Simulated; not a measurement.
A point defect in BN. A set of calculations on one system.

Supercell: a = 8.88 Å, b = 8.88 Å, c = 8.88 Å, α = 68.58°, β = 68.58°, γ = 68.58°.

The calculation used DFT PBE, scalar-relativistic, plane waves, PAW.

Core electrons are frozen (PAW), so the maps are meaningful between the atoms, not at the nuclei.

Part 1: The defect

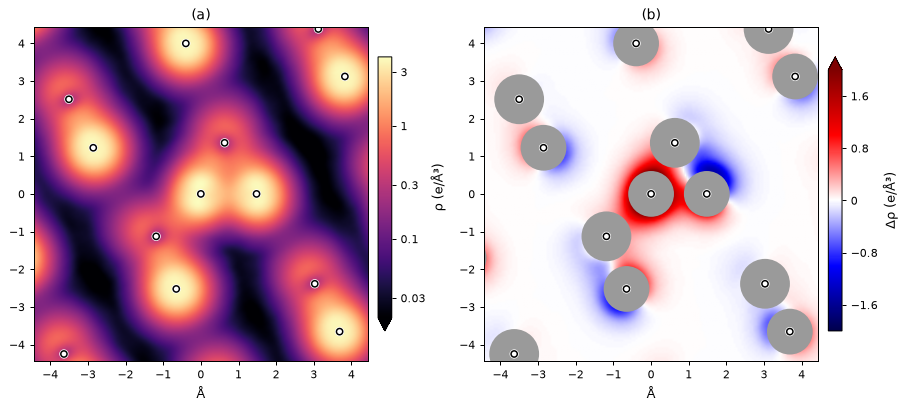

A point defect in BN, in a 64-site supercell (relaxed): (a) valence pseudo-density and (b) its difference from the perfect crystal, on a plane through the defect site (centre) and two of its neighbours; periodic copies of the defect may show near the edges. Circles mark nuclei; grey discs cover the cores in (b).

Host space group R3m; k mesh 3×3×3, Gaussian smearing of 0.05 eV; spin-polarised. The host cell comes from a database of computed structures, not from a measurement. Periodic copies of the defect are only 8.9 Å apart, so its states may overlap. The defect started at one place with small seeded moments; other sites and spin states weren't tried.

Which defect is it: interstitial Li, interstitial N or a boron vacancy?

Interstitial N: the cell holds an extra atom off the host sites. Counted by group (filled d shells left out), the cell holds 5 valence electrons more than the perfect one.

Part 2: Spin

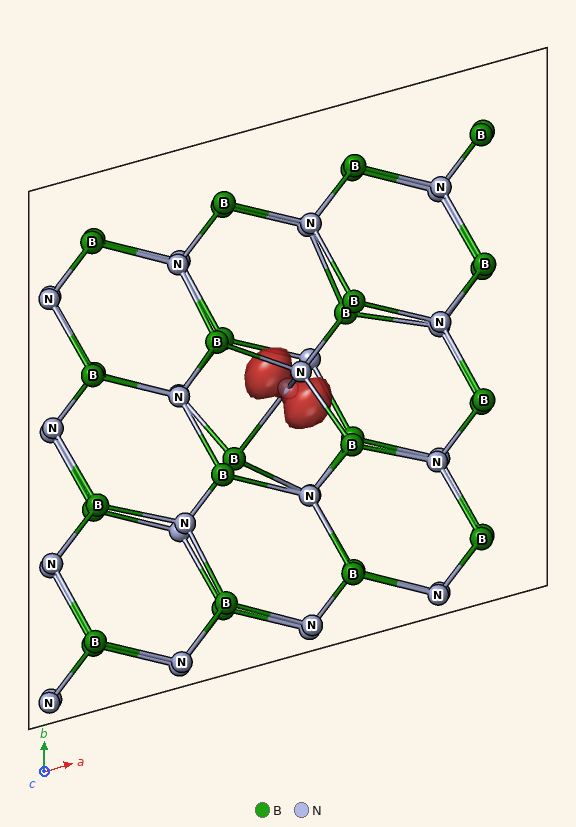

Interstitial N in BN (64-site supercell, relaxed). Spin density (up less down): red surfaces at +0.3, none at −0.3 e/Å³, in the supercell (defect at the centre) seen along the c axis.

What does the spin density show?

The supercell carries 1.0 μB.
- The unpaired spin is localised: about 90 % of it stands above the even share that like atoms far from the site hold, and about 65 % lies on the four atoms within 1.7 Å of the site, out of 65. The largest shares are on the N atom at the site (60 %), two N atoms 2.4 Å from the site (15 % together) and one N atom 1.5 Å from the site (under 10 %).
- Shares are sums over atomic cells sized by the Bader volumes, so neighbours' cells catch the tails of the central atom's orbitals, and their own moments can be near zero or opposite.

Part 3: States near the Fermi level

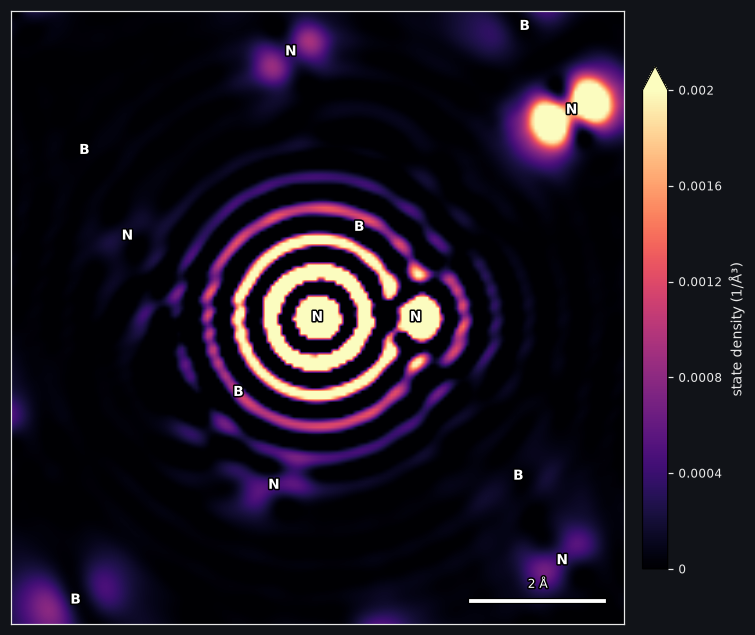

Interstitial N in BN (64-site supercell, relaxed). Density of the Kohn–Sham states between +0.33 and +0.53 eV from the Fermi level (set midway between the highest filled and lowest empty level), scaled to one electron: a map on a plane through the defect site (centre) and two of its neighbours; periodic copies of the defect may show near the edges.

Describe this state.

The state is localised: about 90 % of it stands above the even share that like atoms far from the site hold, and about 60 % lies on the four atoms within 1.7 Å of the site, out of 65. The largest shares are on the N atom at the site (55 %), two N atoms 2.4 Å from the site (15 % together) and one N atom 1.5 Å from the site (under 10 %). Shares are sums over atomic cells sized by the Bader volumes. Projected on a minimal set of atomic orbitals, a measure other than the cells, its character is N 2p (85 %) and B 2p (10 %). The window holds 1 spin-orbital, empty, all of one spin. The perfect supercell's gap on this k mesh is 4.3 eV (semilocal functionals narrow gaps, and a coarse mesh can miss the band edges).

Part 4: Changing the charge

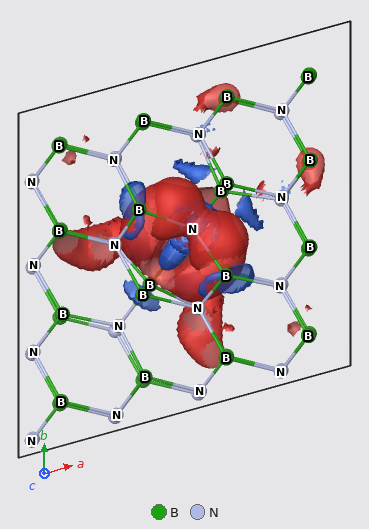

*Interstitial N in BN (64-site supercell, charge −1 at the neutral defect's positions). Change of density from the neutral defect, for each electron added, positive where density is gained: red surfaces at +0.01 and blue ones at −0.01 1/Å³, in the supercell (defect at the centre) seen along the c axis (the regions close to the nuclei are left out). Cores are masked to 0.7 Å (B) and 0.6 Å (N).*

Host space group R3m; k mesh 3×3×3, Gaussian smearing of 0.05 eV; spin-polarised; the charge is compensated by a uniform background, with no correction for the cell's size. The N atom has relaxed 0.5 Å away from where it was put; distances are from its end position. The host cell comes from a database of computed structures, not from a measurement. Periodic copies of the defect are only 8.9 Å apart, so its states may overlap. The defect started at one place with small seeded moments; other sites and spin states weren't tried.

Where does the charge come from or go?

The map is the change of the whole density, so it holds the host's screening as well as the carrier: about 35 % of it stands above the even share that like atoms far from the site hold, and about 30 % lies on the four atoms within 1.7 Å of the site, out of 65. The largest shares are on the N atom at the site (25 %) and one N atom 1.5 Å from the site (under 10 %).
Shares are sums over atomic cells sized by the Bader volumes.
The moment goes from 1.0 to 0.0 μB.
The moment changes by about one μB, so the electron added is of one spin; this alone doesn't say whether it belongs to the defect or to a host band.

Run times: 13 min (neutral defect), 27 s (perfect supercell), 4.3 min (state densities) and 13 min (charged defect), on 4 threads of Arm Neoverse N1, on a shared host.
